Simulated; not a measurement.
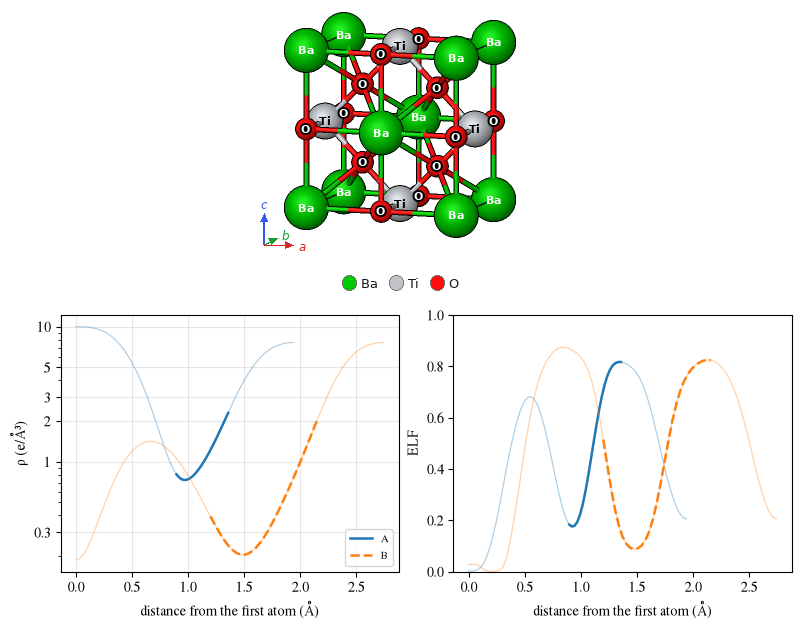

Figure 1: BaTiO₃. Valence electron density and electron localisation function along straight lines between neighbouring atoms. Thin, pale parts lie inside the atomic spheres. The structure is drawn too.

Space group Pm-3m (the run itself found Amm2); computed pressure about 20 GPa in this cell; computed without spin polarisation.

These are results of DFT, PAW plane waves, r2SCAN, not measurements.

The density is the valence pseudo-density of a PAW calculation; it isn't the true density close to the nuclei.

```
CELL_PARAMETERS angstrom
3.87544 -2.74036 -2.74036
0.00000 2.74032 -2.74032
3.87544 2.74036 2.74036
ATOMIC_POSITIONS crystal
Ba 0.00037 0.00076 0.99963
Ba 0.50037 0.00076 0.49963
Ti 0.00036 0.50078 0.49964
Ti 0.50036 0.50078 0.99964
O 0.75039 0.50075 0.24961
O 0.25039 0.50075 0.74961
O 0.00038 0.00075 0.49962
O 0.50038 0.00075 0.99962
O 0.75039 0.50074 0.74961
O 0.25039 0.50074 0.24961
```

Which curve belongs to which contact (Ba–O and Ti–O)? The first atom named is at distance zero.

Answer. Curve A: Ti–O (1.94 Å): the density is about 0.73 e/Å³ at the midpoint; the ELF peaks at about 0.80 in the valence shell of O, 0.6 Å from its nucleus, and is about 0.20 at the midpoint: no shared electron pair shows on this line. Curve B: Ba–O (2.74 Å): the density is about 0.23 e/Å³ at the midpoint; the ELF is about 0.15 at the midpoint; a largely ionic contact.

Time and hardware: the run behind this (10 atoms in its input) needed 2.8 min of wall time on 2 threads of Intel Xeon Platinum 8375C (Ice Lake), with a peak memory of 0.85 GiB. Launch command: `dft run input.yaml --threads 2 --pin off --max-ram 3584MiB --backend cpu --events-out ev --progress --plain --runs-dir out`. The host was shared with other jobs. The program was a development build.
